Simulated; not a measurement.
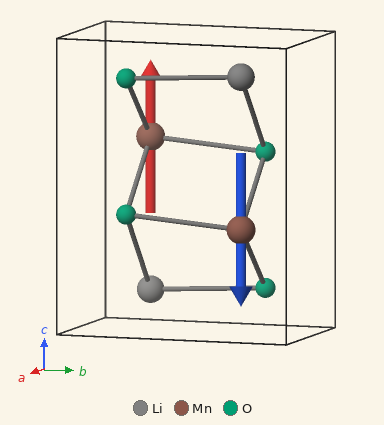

A ball-and-stick picture of a crystal structure, seen slightly off an axis. Thin lines show the simulation cell, with boundary atoms drawn in all their periodic places. Arrows are the site magnetic moments above 0.25 μB (those induced on non-metal atoms are left out); longer means larger, and red and blue are up and down (without spin-orbit coupling the axis itself is arbitrary).

This is the lowest state found for LiMnO2. The numbers come from an electronic-structure code, DFT, PAW plane waves, r2SCAN, using plane waves up to 500 eV, a 7×4×3 k-point grid, Fermi-Dirac smearing of 0.1 eV, collinear spins.

Question: Read the magnetic state from the picture.

Answer: Antiferromagnetic (within this cell). Site moments: 1 Mn +3.2 μB and 1 Mn −3.2 μB. The net spin moment of the whole cell is 0.0 μB.

Provenance: a structure as deposited in the Crystallography Open Database, scaled to 102.1 % of the listed volume. The geometry was optimised with DFT, PAW plane waves, r2SCAN.

The run behind this (8 atoms in its input) took 2.1 min on 2 threads of Intel Xeon Platinum 8488C (Sapphire Rapids), with a peak memory of 0.66 GiB. The host was shared with other jobs. The program was a development build.
